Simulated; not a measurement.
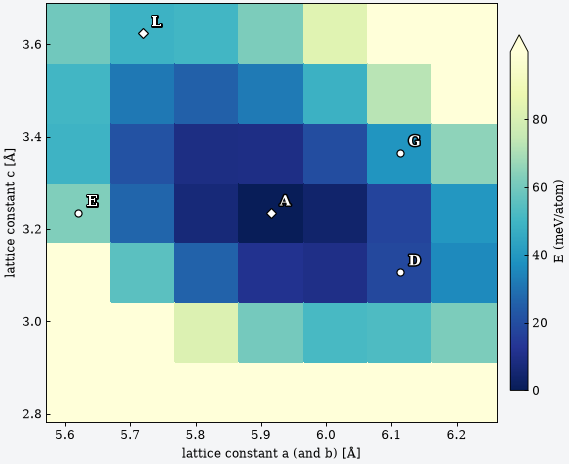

InSb (I-4m2, No. 119; 2 atoms in the cell). The energy is mapped over the lattice constants a and c of the conventional cell. The first coordinate is: lattice constant a (and b); the second: lattice constant c. Nothing is relaxed (symmetry fixes all fractional coordinates). The grid has 7 × 7 points. Energies: meV/atom, counted from the lowest grid point. Computed with an electronic-structure code, DFT PBE, scalar-relativistic, plane waves, PAW. Settings: cutoff 420 eV, k-mesh 16×16×16, gaussian smearing 0.15 eV, no spin polarisation.

The picture shows one coloured cell a grid point, one colour for all values above the top of the scale, lettered points.

What kind of point is each of A, G: minimum, saddle, maximum or slope?

Answer. A: minimum; G: on a slope. (In these two coordinates alone; a stationary point may lie a little off the grid point.)

Rank the lettered points by energy, lowest first.

Answer. A (0 meV/atom), D (19 meV/atom), G (39 meV/atom), L (49 meV/atom), E (63 meV/atom).

PAW datasets: the set soft_1.

Time and hardware: the run behind this (2 atoms in its input) took 12 min of wall time on one thread of Intel Xeon 6975P-C (Granite Rapids). Launch command: `dft run input.yaml --threads 1 --pin off --max-ram 2048MiB --backend cpu --events-out ev --progress --plain --runs-dir out`. The host was shared with other jobs. The program was a development build.
